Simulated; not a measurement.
**Single-point calculation, with input and output: SrGaGeH**

SrGaGeH (4 atoms in the cell), computed with DFT, PBE, plane waves, PAW, no spin polarisation.

The structure derives from a Materials Project entry. The geometry comes from this level: r2SCAN (a point of a series of strains). It belongs to a series of runs on one base structure; here: hydrostatic strain +3.0%. Figures and captions count atoms from 1; the log counts them from 0 in places.

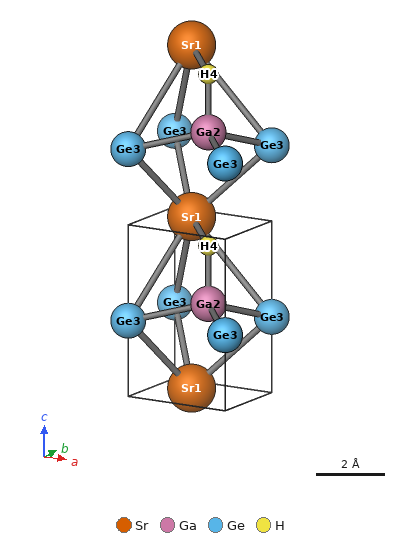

*The structure (ball-and-stick view of the cell of the calculation, repeated 1 × 1 × 2, seen slightly off an axis; atoms are numbered from 1 in the order of the input). An atom can appear more than once, as a periodic image.*

**The input**
```yaml
crystal:
  lattice:
    - [4.3426964963, 0.0, 0.0]
    - [-2.1713482481, 3.7608854868, 0.0]
    - [0.0, 0.0, 5.1338332278]
  atoms:
    - { symbol: Sr, position: [0.3333333333, 0.6666666667, 0.0053872546] }
    - { symbol: Ga, position: [0.6666666667, 0.3333333333, 0.5600574617] }
    - { symbol: Ge, position: [0.0, 0.0, 0.4412832857] }
    - { symbol: H, position: [0.6666666667, 0.3333333333, 0.8988750081] }
kpoints:
  mp_grid: { grid: [12, 12, 6] }
  band_path:
    path:
      - [0.0, 0.0, 0.0]
      - [0.5, 0.0, 0.0]
      - [0.3333333333, 0.3333333333, 0.0]
      - [0.0, 0.0, 0.5]
      - [0.5, 0.0, 0.5]
      - [0.3333333333, 0.3333333333, 0.5]
      - [-0.010417, 0.0, 0.498698]
    npoints: 1
hamiltonian:
  xc: pbe
scf:
  occupations: { method: fermi_dirac, width: 0.02 }
  n_extra_bands: 5
output:
  forces: true
  stress: true
  eigenvalues: true
  write_density: true
  write_potential: true
  elf: true
  volumetric_format: npy
```

Machine: 4 threads of Arm Neoverse V2, 24 GiB of memory available, shared host.

Launched with:
```bash
dft run input.yaml --threads 4 --pin off --max-ram 4608MiB --backend cpu --events-out ev --progress --plain --runs-dir out
```

**Log**
```
scf.n_extra_bands = 5 over 19 filled bands (N_el = 38.0): the run solves 24 bands
Engine: dft, aarch64-unknown-linux-gnu
Pseudopotentials: kind: paw
Pseudopotential: Sr, paw, valence charge 10, recommended cutoff 420 eV (normal), Sr.paw
Pseudopotential: Ga, paw, valence charge 13, recommended cutoff 420 eV (normal), Ga.paw
Pseudopotential: Ge, paw, valence charge 14, recommended cutoff 420 eV (normal), Ge.paw
Pseudopotential: H, paw, valence charge 1, recommended cutoff 420 eV (normal), H.paw
Functional definition: PBE
  parameter kappa = 0.804
  parameter beta = 0.06672455060314922
  exchange = pbe_x(kappa = kappa, mu = beta*pi^2/3)
  correlation = pbe_c(beta = beta)
Crystal: 4 atoms, lattice volume = 83.848 Å³
Basis set: ecut = 420 eV, 1643 PW (Γ), exchange–correlation on 60×60×72 points (8 copies of the dense FFT grid, shifted against one another)
Bands: 24, of which v1, the nominal top of the filled ones, is band 19 counted from 1 (18 counted from 0)
Symmetry: 6 space group operations
Space group: P3m1 (ITA 156), of the structure as read, at distance tolerance 4.4e-5 Å
k-points: 100 of 864 (time reversal used)
Non-local potential: Sr, projectors of the file, l = 0: 3, l = 1: 2, l = 2: 2
Non-local potential: Ga, projectors of the file, l = 0: 2, l = 1: 2, l = 2: 3, l = 3: 1
Non-local potential: Ge, projectors of the file, l = 0: 2, l = 1: 2, l = 2: 3, l = 3: 1
Non-local potential: H, projectors of the file, l = 0: 2, l = 1: 1
PAW form: soft (Blöchl's): semilocal exchange-correlation on the pseudo side does not see the compensation charge
PAW one-centre angular grid: Sr, 110 points (default); XC on 64 Gauss nodes
PAW one-centre angular grid: Ga, 590 points (default); XC on 64 Gauss nodes
PAW one-centre angular grid: Ge, 590 points (default); XC on 64 Gauss nodes
PAW one-centre angular grid: H, 110 points (default); XC on 64 Gauss nodes
Initial density: superposition of atomic densities (neutral atoms: chi_scale 0, normalization atom), corrected by the library's trained network
Initial wavefunctions: pseudopotential atomic-orbital guess
Functional: x = pbe(κ = 0.804, μ = 0.2195149727645171), c = pbe(β = 0.06672455060314922)
SCF iter   1: F=—  HF=-11639.978380 eV  |F-HF|=—  |Δ(HF+E_count)|=         —  Δρ=2.57e-3  dr2=6.43e-3  ethr=1.77e-3  ⟨swp⟩=7.7  Hψ=13012  notcnv=0
preconditioner: auto → Resta (q_TF=auto, 2.391 Å⁻¹)  ε∞=2.8  [insulator: Δε(μ)=0.086 eV  Ē_g=17.922 eV  σ=0.020 eV  W_gap=0.77  n_scr=20 (ndim 8)  ℏωp=24.3 eV  f_vac=0.000  D(μ)=0.03/eV (n_scr^D=0)  ε∞_Penn≈2.8]
SCF iter   2: F=—  HF=-11639.978129 eV  |F-HF|=—  |Δ(HF+E_count)|=   2.51e-4  Δρ=1.50e-3  dr2=2.48e-3  ethr=1.69e-5  ⟨swp⟩=2.2  Hψ=4997  notcnv=0  defer=78
SCF iter   3: F=—  HF=-11639.978194 eV  |F-HF|=—  |Δ(HF+E_count)|=   6.52e-5  Δρ=7.33e-4  dr2=3.95e-4  ethr=6.51e-6  ⟨swp⟩=2.1  Hψ=4524  notcnv=0  defer=78
SCF iter   4: F=—  HF=-11639.977853 eV  |F-HF|=—  |Δ(HF+E_count)|=   3.42e-4  Δρ=1.95e-4  dr2=6.75e-5  ethr=1.04e-6  ⟨swp⟩=2.0  Hψ=3839  notcnv=0  defer=78
SCF iter   5: F=—  HF=-11639.977834 eV  |F-HF|=—  |Δ(HF+E_count)|=   1.92e-5  Δρ=8.07e-5  dr2=7.89e-6  ethr=1.78e-7  ⟨swp⟩=2.0  Hψ=4110  notcnv=0  defer=78
SCF iter   6: F=—  HF=-11639.977836 eV  |F-HF|=—  |Δ(HF+E_count)|=   2.02e-6  Δρ=3.91e-5  dr2=1.38e-6  ethr=2.08e-8  ⟨swp⟩=2.0  Hψ=4107  notcnv=0  defer=78
SCF iter   7: F=—  HF=-11639.977835 eV  |F-HF|=—  |Δ(HF+E_count)|=   5.72e-7  Δρ=1.15e-5  dr2=1.05e-7  ethr=3.62e-9  ⟨swp⟩=2.0  Hψ=4108  notcnv=0  defer=78
SCF iter   8: F=-11639.977835 eV  HF=-11639.977835 eV  |F-HF|=1.54e-9  |Δ(HF+E_count)|=   8.79e-8  Δρ=1.97e-6  dr2=3.87e-9  ethr=2.63e-10  ⟨swp⟩=14.1  Hψ=18134  notcnv=0
SCF 1 converged in 8 iterations: F = -11639.977835 eV  dr2 = 3.87e-9
  greatest PAW one-centre occupation: 0.998 electrons in one spin orbital (limit 2), on the Ge atom at site 2 (counted from 0), in its partial waves of l = 2
NSCF: frozen V_eff on 7 k-points
SCF converged after 8 iterations
Free energy (F): -11639.977835 eV
Harris-Foulkes:  -11639.977835 eV  (|F-HF|=1.54e-9)
Internal energy: -11639.977796 eV  (E = F + TS)
E sigma→0 (E₀):  -11639.977816 eV
Entropy (-TS):   -0.000039 eV (-0.010 meV/atom)
Fermi energy:    7.762843 eV
--- Per-component energies (eV) ---
  E_band       = -310.761110
  E_kinetic    = 483.549077
  E_local      = -5461.980000  (includes V_loc(G=0)·N_el)
  E_nonlocal   = 1044.352496
  E_hartree    = 2341.163415
  E_xc         = -326.469587
  E_vxc        = -295.620914  (∫ρ·V_xc dr)
  E_paw        = -6702.556243  (= ΣΔE_a)
  E_vpaw       = -763.390710  (= ΣTr[D̂ρ^β])
  E_aug_tail   = -0.000878  (compensation charges beyond the density's cutoff)
  E_ewald      = -3018.036077
  E_smearing   = -0.000039  (= −TS)
  E_closure    = -0.000000  (closes the sum)
  Σ components = -11639.977835   (vs F -11639.977835, Δ=0.00e0)
--- Forces (eV/Å), atoms counted from 1 ---
  atom   1  Sr    -0.00000000    -0.00000000    -0.01837488
  atom   2  Ga    -0.00000000    -0.00000000    -0.08011537
  atom   3  Ge     0.00000000     0.00000000    -0.06793285
  atom   4  H      0.00000000     0.00000000     0.16643077
  max |Σ_I F_I| component: 7.66e-6 eV/Å
--- Stress (GPa, compression-positive) ---
       -3.100965       0.000000      -0.000000
        0.000000      -3.100965      -0.000000
       -0.000000      -0.000000      -1.546510
  P = ⅓ Tr σ = -2.5828 GPa (-25.828 kbar)
--- Band table (eV; the first three rows and the last of 100) ---
  k-point 0: bands = ["-27.8615", "-16.1290", "-16.1290", "-16.0731", "-16.0731", "-16.0591", "-9.9352", "-9.7963", "-9.7963", "-7.0976", "-7.0287", "-7.0287", "-6.9998", "-6.9998", "-2.3076", "2.8746", "6.0612", "7.2574", "7.2574", "8.2142", "11.0274", "11.0274", "11.6389", "11.9753"]
  k-point 1: bands = ["-27.8614", "-16.1290", "-16.1290", "-16.0731", "-16.0731", "-16.0590", "-9.9448", "-9.7959", "-9.7959", "-7.0964", "-7.0288", "-7.0288", "-6.9997", "-6.9997", "-2.2086", "2.5102", "6.3950", "7.3469", "7.3469", "8.3008", "10.4672", "10.4672", "11.3757", "11.5319"]
  k-point 2: bands = ["-27.8612", "-16.1290", "-16.1290", "-16.0732", "-16.0732", "-16.0589", "-9.9640", "-9.7950", "-9.7950", "-7.0942", "-7.0292", "-7.0292", "-6.9995", "-6.9995", "-1.9854", "1.8790", "7.0550", "7.5611", "7.5611", "8.2637", "9.8636", "9.8636", "10.8716", "10.9205"]
  k-point 99: bands = ["-27.8515", "-16.1282", "-16.1282", "-16.0741", "-16.0734", "-16.0570", "-9.9240", "-9.9205", "-9.8982", "-7.0731", "-7.0419", "-7.0215", "-6.9999", "-6.9931", "-0.0437", "0.7564", "3.8039", "4.8565", "6.4850", "9.9076", "11.3867", "11.6695", "12.4719", "12.6269"]
```

**File rho_z.tsv**
```
# z_ang	rho[e/angstrom^3]
# format = dft-planar-average/11
# lattice	4.342696496	-0.000000000	0.000000000
# lattice	-2.171348248	3.760885487	0.000000000
# lattice	0.000000000	0.000000000	5.133833228
# sites	4
# site	38	0.000000000	2.507256991	0.027657267
# site	31	2.171348248	1.253628496	2.875241606
# site	32	-0.000000000	-0.000000000	2.265474795
# site	1	2.171348248	1.253628496	4.614674384
0.000000	4.262772e-1
0.142606	4.154708e-1
0.285213	3.935266e-1
0.427819	3.487254e-1
0.570426	2.819308e-1
0.713032	2.110919e-1
0.855639	1.554574e-1
0.998245	1.238390e-1
1.140852	1.141700e-1
1.283458	1.213229e-1
1.426065	1.415208e-1
1.568671	1.783195e-1
1.711278	2.472291e-1
1.853884	3.976725e-1
1.996491	7.020555e-1
2.139097	1.104326e0
2.281704	1.309651e0
2.424310	1.181259e0
2.566917	1.040671e0
2.709523	1.142697e0
2.852130	1.259339e0
2.994736	1.077487e0
3.137343	6.952023e-1
3.279949	3.897669e-1
3.422555	2.345148e-1
3.565162	1.658820e-1
3.707768	1.326027e-1
3.850375	1.179507e-1
3.992981	1.183108e-1
4.135588	1.355504e-1
4.278194	1.738095e-1
4.420801	2.356641e-1
4.563407	3.119774e-1
4.706014	3.794825e-1
4.848620	4.193990e-1
4.991227	4.311354e-1
```

**File v_z.tsv**
```
# z_ang	v_es[eV]	v_tot[eV]
# format = dft-planar-average/11
# xc	pbe
# density_cutoff_ev	1680
# datasets	Sr=:simpson_from_first_knot:soft	Ga=:simpson_from_first_knot:soft	Ge=:simpson_from_first_knot:soft	H=:simpson_from_first_knot:soft
# lattice	4.342696496	-0.000000000	0.000000000
# lattice	-2.171348248	3.760885487	0.000000000
# lattice	0.000000000	0.000000000	5.133833228
# sites	4
# site	38	0.000000000	2.507256991	0.027657267
# site	31	2.171348248	1.253628496	2.875241606
# site	32	-0.000000000	-0.000000000	2.265474795
# site	1	2.171348248	1.253628496	4.614674384
0.000000	-5.658478e0	-1.564840e1
0.142606	-5.082292e0	-1.488650e1
0.285213	-3.208472e0	-1.267626e1
0.427819	-4.983163e-1	-9.529123e0
0.570426	2.408264e0	-6.168422e0
0.713032	4.858847e0	-3.330415e0
0.855639	6.526376e0	-1.349262e0
0.998245	7.472697e0	-1.619637e-1
1.140852	7.944080e0	3.875864e-1
1.283458	8.005249e0	3.176901e-1
1.426065	7.528526e0	-4.629253e-1
1.568671	6.578249e0	-1.828623e0
1.711278	5.414874e0	-3.527556e0
1.853884	4.165921e0	-5.361427e0
1.996491	2.809759e0	-7.261429e0
2.139097	1.476141e0	-9.066809e0
2.281704	4.895193e-1	-1.044678e1
2.424310	3.855192e-2	-1.118897e1
2.566917	1.207994e-1	-1.121886e1
2.709523	6.434015e-1	-1.059758e1
2.852130	1.516425e0	-9.450876e0
2.994736	2.661673e0	-7.941119e0
3.137343	3.884683e0	-6.257079e0
3.279949	4.952512e0	-4.620659e0
3.422555	5.880364e0	-3.064638e0
3.565162	6.779397e0	-1.545651e0
3.707768	7.550693e0	-3.145169e-1
3.850375	7.973393e0	3.327295e-1
3.992981	7.873988e0	2.803718e-1
4.135588	7.352100e0	-3.960372e-1
4.278194	6.246345e0	-1.868342e0
4.420801	4.358509e0	-4.242174e0
4.563407	1.835381e0	-7.260275e0
4.706014	-8.668834e-1	-1.039670e1
4.848620	-3.247058e0	-1.309558e1
4.991227	-4.935057e0	-1.494190e1
```

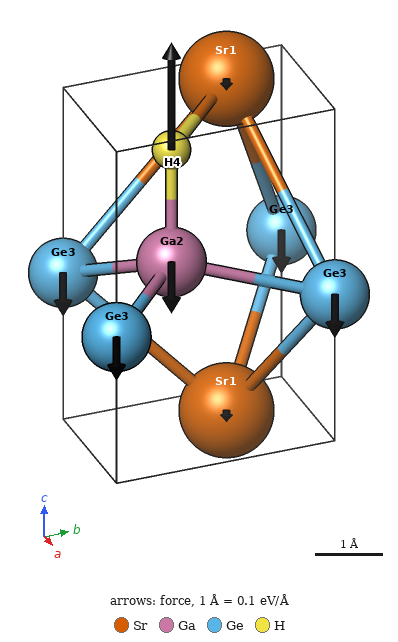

*Forces on the atoms as black arrows (ball-and-stick view of the cell of the calculation, seen slightly off an axis; atoms are numbered from 1 in the order of the input).*

The largest act on H4 (0.17 eV/Å); Ga2 (0.08 eV/Å); Ge3 (0.07 eV/Å). The geometry is not a stationary point of this energy.

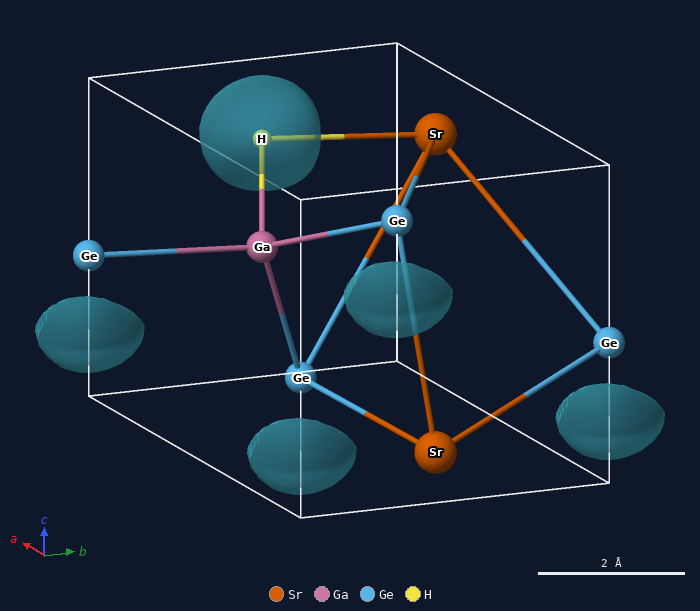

*Isosurface of the electron localisation function at 0.75 (cyan), seen at an oblique angle. Core shells and regions of very low density are left out. Sticks mark near contacts. The outline is the cell set on symmetry axes.*

Profiles from the grid: Ga–H (1.74 Å): the ELF climbs to about 1 towards the hydrogen, as it does in any bond to H. Sr–H (2.57 Å): the ELF climbs to about 1 towards the hydrogen. In a PAW calculation such maps are meaningful between the atoms, not at the nuclei.

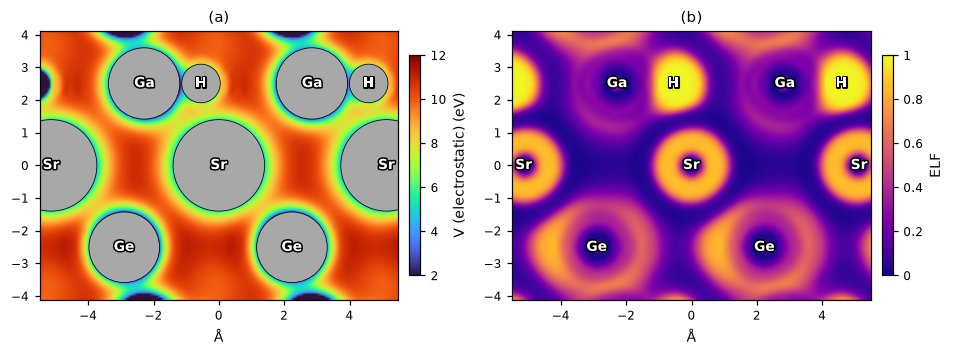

*(a) electrostatic potential energy of an electron; (b) electron localisation function on the (110) plane of the conventional cell. Grey discs, where drawn, cover atomic cores.*

Ga–H (1.74 Å): the ELF climbs to about 1 towards the hydrogen. Sr–H (2.57 Å): the ELF climbs to about 1 towards the hydrogen. The strong features right at Sr lie inside the PAW spheres (semicore, d or f shells) and say nothing about bonding. Outside the cores the potential energy rises away from the atoms and is highest about 1.9 Å from the nearest atoms; outside the discs it spans about 9 eV, and its zero is arbitrary.

**Key numbers**

| quantity | value |
| --- | --- |
| outcome | converged |
| space group (tolerance 0.01 Å) | P3m1 (156) |
| electrons treated | 38 |
| free energy | −11639.9778 eV |
| Fermi energy | 7.763 eV |
| band gap | 0.07 eV |
| pressure | −2.58 GPa |
| largest force (length of the vector) | 0.166 eV/Å |
| wall time | 6.9 s (CPU time 26 s) |
| peak memory | 0.47 GiB |
